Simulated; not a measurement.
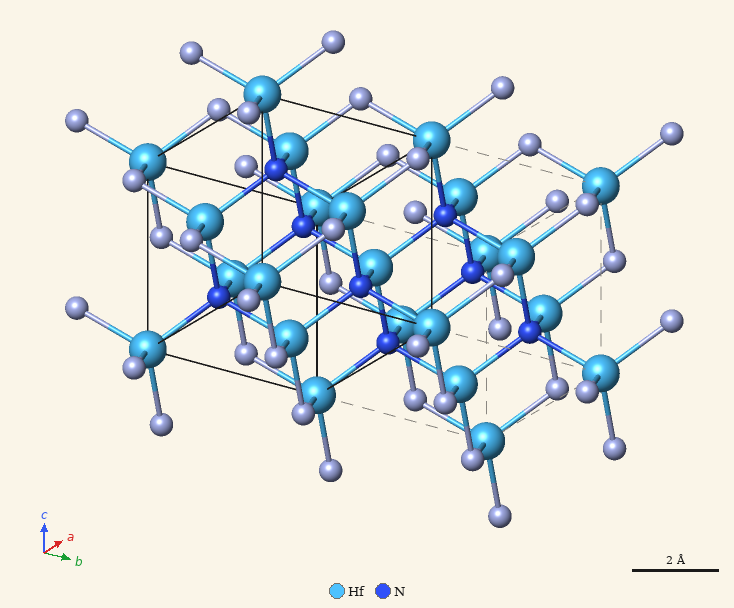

Shown here is a ball-and-stick view of the crystal, taken from a general direction. The conventional unit cell (solid box) is repeated to 1×2×1 cells. Every bond is drawn to its end, so some atoms lie outside the box, in fainter colours.

HfN, space group F-43m (No. 216), a = 4.76 Å, b = 4.76 Å, c = 4.76 Å, α = 90.00°, β = 90.00°, γ = 90.00°.

Setup: DFT PBE, scalar-relativistic, plane waves, PAW; cutoff 420 eV, k-points about 0.16 Å⁻¹ apart, Gaussian smearing of 0.1 eV, no spin polarisation.

> Predict the gap.

No gap: in this calculation bands cross the Fermi level.

> How far is the cell from zero pressure?

The computed pressure is 22.0 GPa (compressed: it would expand).

Provenance: a structure listed in the Materials Project. The cell was then strained or its atoms displaced on purpose. The program was used for an electronic-structure calculation on it.

At this level of theory the cell isn't at rest (compressed, at 22 GPa), so its distances can differ from those at equilibrium, the more so the softer the solid.

Timing: the PBE single point behind this (2 atoms in its input) took 9.6 s (wall time) on one thread (processor not recorded). The command was `dft run input.yaml --threads 1 --pin off --max-ram 1331MiB --backend cpu --events-out ev --progress --plain --runs-dir out`. The program was a development build.
